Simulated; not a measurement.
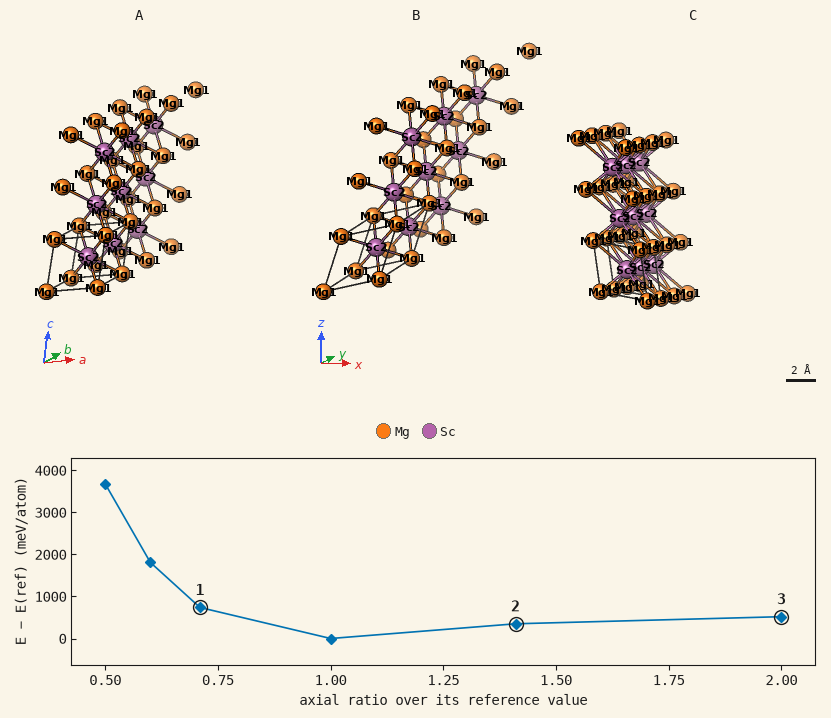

Energy scan for a crystal of MgSc (Pm-3m), in which the ratio of the cell's length along [111] to its lengths across, counted as 1 for the reference, is changed at fixed volume (a trigonal path), with the atoms kept at their fractional coordinates. x, y and z are the Cartesian axes of the input. The frames are shuffled; the numbered points of the plot belong to them. A ball-and-stick model of the cell of the calculation, repeated 1 × 3 × 3 with one cell outlined, seen slightly off an axis.

These are results of an electronic-structure code, DFT PBEsol, scalar-relativistic, plane waves, PAW, not measurements. Settings: plane-wave cutoff 420 eV; k-point mesh 14 × 14 × 14; occupations gaussian; smearing width 0.15 eV; no spin polarisation. Energies (free energies at the smearing named) are counted from the cell as listed in its source, which wasn't relaxed.

Question: Match the frames to the points.

Answer: Point 1 is frame C (the relative ratio 0.71, 739 meV/atom); 2 is frame A (the relative ratio 1.41, 350 meV/atom); 3 is frame B (the relative ratio 2.00, 519 meV/atom). The lowest computed point lies at the relative ratio 1.00 (0 meV/atom). At the ends of the scan the energy is 3677 meV/atom (0.50) and 519 meV/atom (2.00). The unrelaxed reference is under a pressure of −1.4 GPa. The distortion takes the space group from Pm-3m to R-3m, except for Fm-3m at 2.00. At the relative ratio 2.00 the cell of the drawing goes a 3.596 → 4.037 Å, b 3.596 → 4.037 Å, c 3.596 → 4.037 Å, α 90.0° → 60.0°, β 90.0° → 60.0°, γ 90.0° → 60.0°.

Time and hardware: 6 of the runs behind this (PBEsol single point; inputs of 2 atoms) took 6.1 to 17 s of wall time each (median 15 s), on one thread (processor not recorded). The program was a development build.
